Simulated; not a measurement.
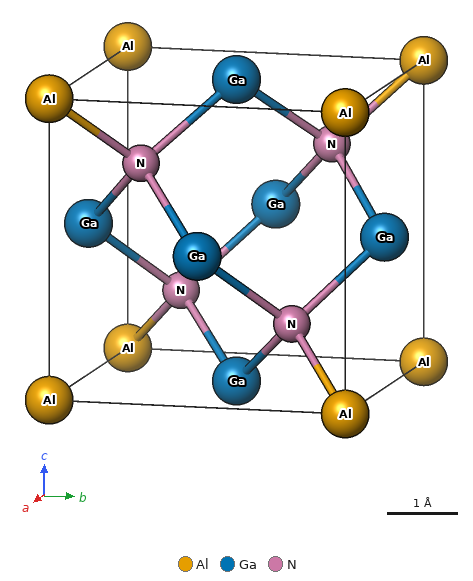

Normal modes of crystalline AlGa$_{3}$N$_{4}$, space group P-43m (No. 215), at the zone centre. The picture is a ball-and-stick view of the cell of the calculation, seen slightly off an axis.

These are results of DFT LDA, scalar-relativistic, plane waves, PAW, not measurements. (plane-wave cutoff 420 eV; k-point mesh 6 × 6 × 6; occupations fixed; no spin polarisation)

Frequencies are those without the non-analytic (LO–TO) term.

> Give the spectrum at this point.

The calculation's cell holds 8 atoms, so there are 21 optical modes, in 8 levels. The optical modes span 2T₁ + 4T₂ + E + A₁. No level is unstable.

```tsv
level	symmetry	frequency (cm⁻¹)	activity
1	T₁	194	silent
2	T₂	238	infrared- and Raman-active
3	T₂	418	infrared- and Raman-active
4	T₂	575	infrared- and Raman-active
5	T₁	611	silent
6	T₂	667	infrared- and Raman-active
7	E	691	Raman-active
8	A₁	709	Raman-active
```

The displacement patterns (one member of each degenerate set), 6 of the levels:

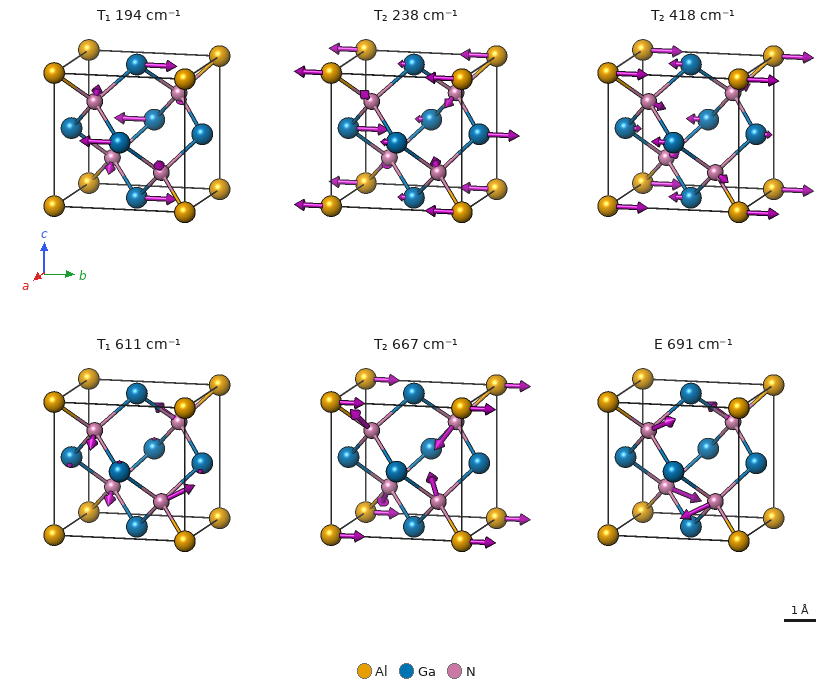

Time and hardware: a run of the LDA phonon calculation behind this took 4.8 min of wall time on 2 threads of Intel Xeon at 2.5 GHz (Skylake/Cascade Lake), with a peak memory of 1.8 GiB. The host was shared, so the time is rough. The program was a development build.
